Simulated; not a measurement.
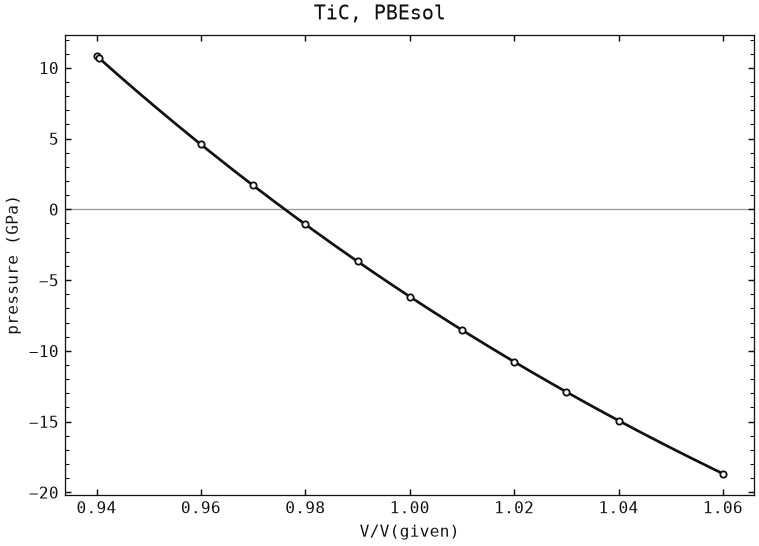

The picture above shows the pressure against V/V(given) for TiC, space group Fm-3m (No. 225).

Starting cell:
```
CELL_PARAMETERS angstrom
0.00000 2.16400 2.16400
2.16400 0.00000 2.16400
2.16400 2.16400 0.00000
ATOMIC_POSITIONS crystal
Ti 0.00000 0.00000 0.00000
C 0.50000 0.50000 0.50000
```

Calculation: periodic Kohn-Sham DFT of a crystal at fixed atoms, scaled to the stated factor times the given cell; pressure positive in compression. Level: PBEsol.

```json
{"setting": "method", "value": "frozen-core PAW"}
{"setting": "relativity", "value": "scalar"}
{"setting": "k mesh", "value": "16×16×16"}
{"setting": "occupations", "value": "Fermi–Dirac"}
{"setting": "smearing width", "value": "0.03 eV"}
{"setting": "wave cutoff", "value": "420 eV"}
{"setting": "PAW set", "value": "soft_2"}
```

V(given) is 10.13 Å³/atom.

> What does the pressure do across the range?

It falls from 10.8 GPa at V/V(given) 0.9400 to −18.7 GPa at 1.0600, and changes sign near 0.976.

> What does the calculation give for the volume at zero pressure from a fit of the pressures?

9.89 Å³/atom.

> What does the calculation give for the bulk modulus from that fit?

267 GPa.

Keep in mind: PAW files made with PBE.

Time and hardware: 12 timed runs behind this (inputs of 2 atoms) took 4 to 15 s of wall time each (median 4.7 s), on one thread of Arm Neoverse V1. Launch command: `dft run input.yaml --threads 1 --pin off --max-ram 3072MiB --backend cpu --events-out ev --progress --plain --runs-dir out`. The hosts were shared, so the times are rough. The program was a development build.
